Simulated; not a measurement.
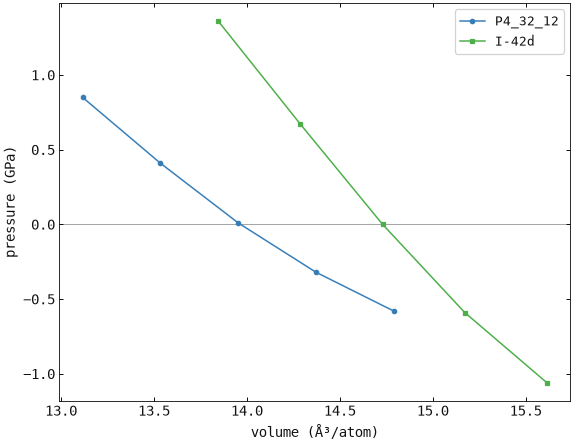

The picture above shows the pressure against volume, with one curve for each structure, for SiO₂.

How it was computed, with an electronic-structure code: third-order Birch-Murnaghan fit to density functional energies at scaled volumes of the given relaxed cell, shape and atoms relaxed at each volume (as far as symmetry leaves them free); energies count from the fitted minimum; plane waves with PAW datasets, Γ-centred k mesh. Level: LDA, no spin polarisation.

```json
{"setting": "wave cutoff", "value": "420 eV"}
{"setting": "occupations", "value": "Gaussian"}
{"setting": "smearing width", "value": "0.02 eV"}
```

Settings that differ: P4_32_12: k mesh 6×6×4; I-42d: k mesh 8×8×8.

### Order the curves by fitted equilibrium volume, smallest first.

P4_32_12 14.00, I-42d 14.74 Å³/atom.

### Order the curves by fitted bulk modulus, smallest first.

P4_32_12 11.2, I-42d 19.5 GPa.

### For P4_32_12: what does the pressure do across the range?

It falls from 0.85 GPa at volume 13.116 Å³/atom to −0.58 GPa at 14.790 Å³/atom, and changes sign near 13.97 Å³/atom.

### For I-42d: read off the course of the pressure.

It falls from 1.36 GPa at volume 13.846 Å³/atom to −1.06 GPa at 15.614 Å³/atom, and changes sign near 14.73 Å³/atom.

Wall time of the runs with 6 to 12 atoms in the input, where recorded: LDA fixed-volume relaxation (8 runs), 98 s to 3.9 min each on 1 to 2 threads; LDA cell relaxation (2 runs), 35 s to 7.9 min each on 2 threads. They ran on various AMD EPYC and Intel Xeon processors. This isn't a like-for-like benchmark. The hosts were shared, so the times are rough. The program was a development build.
